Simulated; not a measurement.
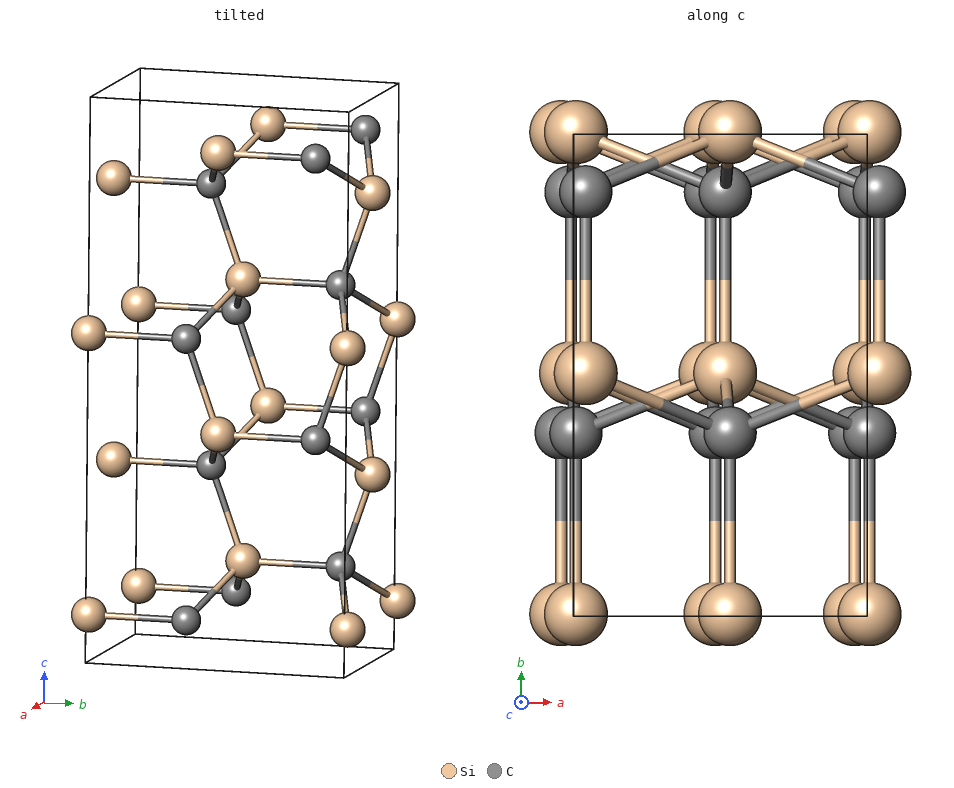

The structure above is drawn in ball-and-stick style and viewed slightly off an axis and along the c axis. The lines enclose the conventional unit cell; boundary atoms appear with their images.

Counted as bonded: C–Si up to 2.17 Å (cut-off distances).

Q: Formula?

A: SiC. The cell holds 8 Si, 8 C, counting shared atoms by their share.

Q: What are the crystal system and the lattice centring?

A: Primitive monoclinic.

Q: Which of the 230 space groups is it?

A: P2_1 (No. 4).

Q: Which atoms are bonded to Si?

A: Each Si has four C in a distorted tetrahedral arrangement.

Q: What are the neighbours of C?

A: Four Si in a distorted tetrahedral arrangement.

Q: How far does the bonding extend?

A: The bonds build a three-dimensional framework.

Provenance: a structure as deposited in the Crystallography Open Database. The cell was then strained or its atoms displaced on purpose. It was the input of a calculation with the program.

At this level of theory the run's own cell isn't at rest (force components up to 0.7 eV/Å), so its distances can differ from those at equilibrium, the more so the softer the solid.

Cost: the PBE single point behind this (16 atoms in its input) took 8.2 s of wall time on 2 threads of Intel Xeon 6975P-C (Granite Rapids), with a peak memory of 0.58 GiB. Command: `dft run input.yaml --threads 2 --pin off --max-ram 5120MiB --backend cpu --events-out ev --progress --plain --runs-dir out`. The host was shared with other jobs. The program was a development build.
